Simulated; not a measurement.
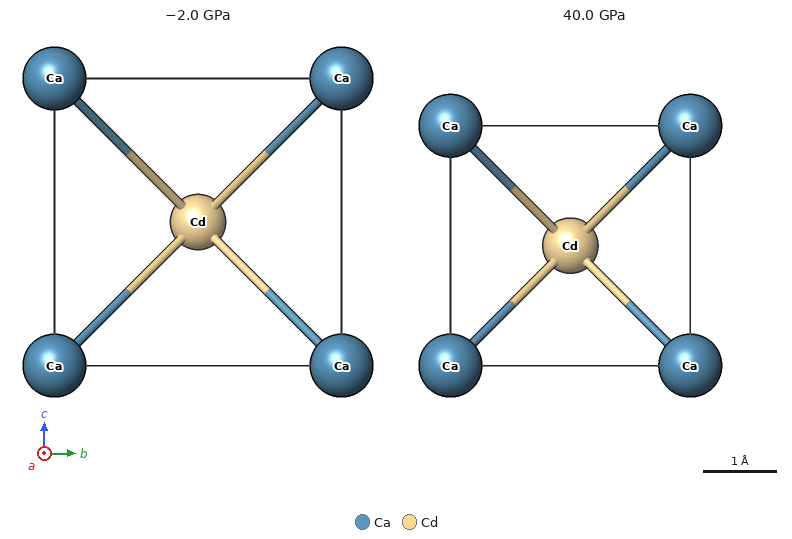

Solid CaCd (set up in Pm-3m), relaxed (cell and atoms) at several target pressures. The picture shows the first and the last member. A ball-and-stick model of the cell of the calculation, seen along the a axis.

Computed with an electronic-structure code: DFT PBE, scalar-relativistic, plane waves, PAW. Set-up: plane-wave cutoff 420 eV; k-point mesh 12 × 12 × 12; occupations gaussian; smearing width 0.1 eV; no spin polarisation; cell and atoms relaxed; force threshold 0.008 eV/Å.

```tsv
pressure (GPa)	volume (Å³/atom)	a (Å)
−2.0	30.667	3.944
0.0	28.494	3.848
2.0	26.913	3.776
5.0	25.231	3.695
10.0	23.210	3.594
20.0	?	?
40.0	17.880	3.295
```

Estimate the missing row from the others, and compare with the calculation.

Answer. Murnaghan's form V = V₀(1 + B′P/B₀)^(−1/B′), with V₀ = 28.494 Å³ from the row at zero pressure, fits the other rows with B₀ = 31.9 GPa and B′ = 3.75 (largest miss 0.062 Å³). At 20.0 GPa it gives 28.494 × (1 + 3.75 × 20.0/31.9)^(−1/3.75) = 20.640 Å³ per atom. The calculation gives 20.699 Å³/atom (a = 3.459 Å). The estimate is 0.059 Å³/atom too low. From the first member to the last: Ca–Ca 3.944 → 3.295 Å, Ca–Cd 3.415 → 2.853 Å.

The whole series:

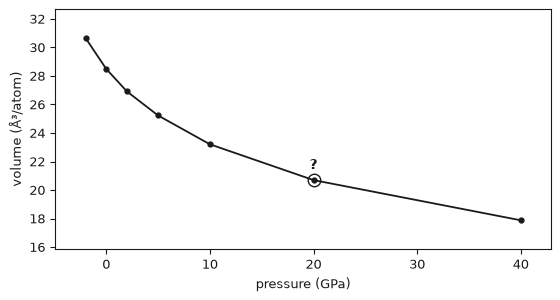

Cost: 7 of the runs behind this (inputs of 2 atoms) took 12 to 22 s of wall time each (median 15 s), on one thread of Arm Neoverse V1 (where recorded). For example: PBE cell relaxation, 22 s. Launch command of the longest: `dft run input.yaml --threads 1 --pin off --max-ram 2560MiB --backend cpu --events-out ev --progress --plain --runs-dir out`. Some hosts were shared, so the times are rough. The program was a development build.
